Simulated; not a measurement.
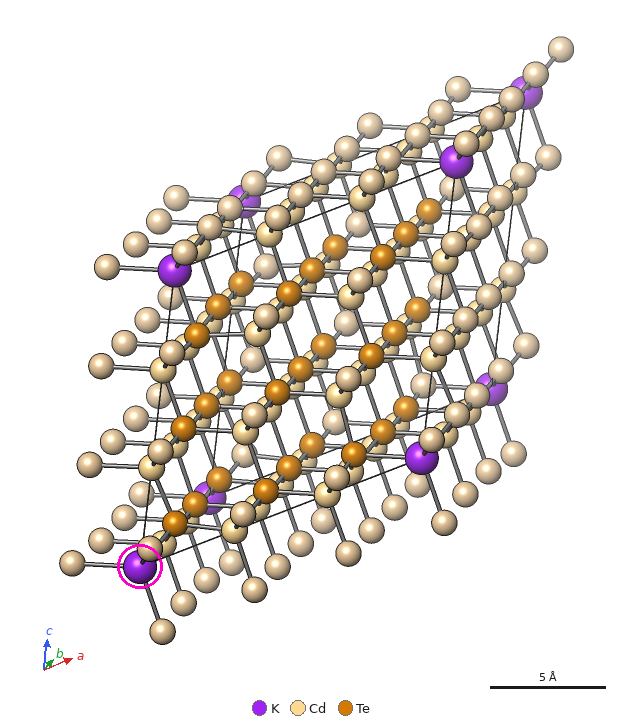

View slightly off an axis, drawn as a ball-and-stick model. Lines trace the edges of the simulation cell. Every bond is drawn to its end, so some atoms lie outside the box, in fainter colours.

The lattice constants are a = 13.60 Å, b = 13.60 Å, c = 13.60 Å, α = 60.00°, β = 60.00°, γ = 60.00°.

The bonds drawn are Cd–Te up to 3.49 Å, K–Te up to 3.83 Å (cut-off distances).

The composition is KCd$_{26}$Te$_{27}$.

Question: State the lattice type.

Answer: Face-centred cubic.

Question: What is the environment of the ringed atom?

Answer: It is the only potassium atom in the cell, bonded to four Te in a tetrahedral arrangement at about 3.0 Å.

Question: How many neighbours does Cd have, and of what kind?

Answer: Four Te in a tetrahedral arrangement at about 2.7 to 2.8 Å.

Question: What extended units do the bonds make?

Answer: The bonds build a three-dimensional framework.

Question: How highly coordinated are the atoms?

Answer: Counting the bonds as drawn, the numbers of neighbours are Te 4.

The structure was taken from a structure as deposited in the Crystallography Open Database, repeated into a supercell with a point defect put in. The atoms were relaxed in a fixed cell with DFT, PBE, plane-wave PAW, scalar-relativistic.

At this level of theory the run's own cell isn't at rest (compressed, at 5 GPa), so its distances can differ from those at equilibrium, the more so the softer the solid.

Run time: the run behind this (54 atoms in its input) needed 5.9 min on 4 threads of Arm Neoverse V1, with a peak memory of 6.2 GiB. Launch command: `dft run input.yaml --threads 4 --pin off --max-ram 10240MiB --backend cpu --events-out ev --progress --plain --runs-dir out`. The host was shared, so the time is rough. The program was a development build.
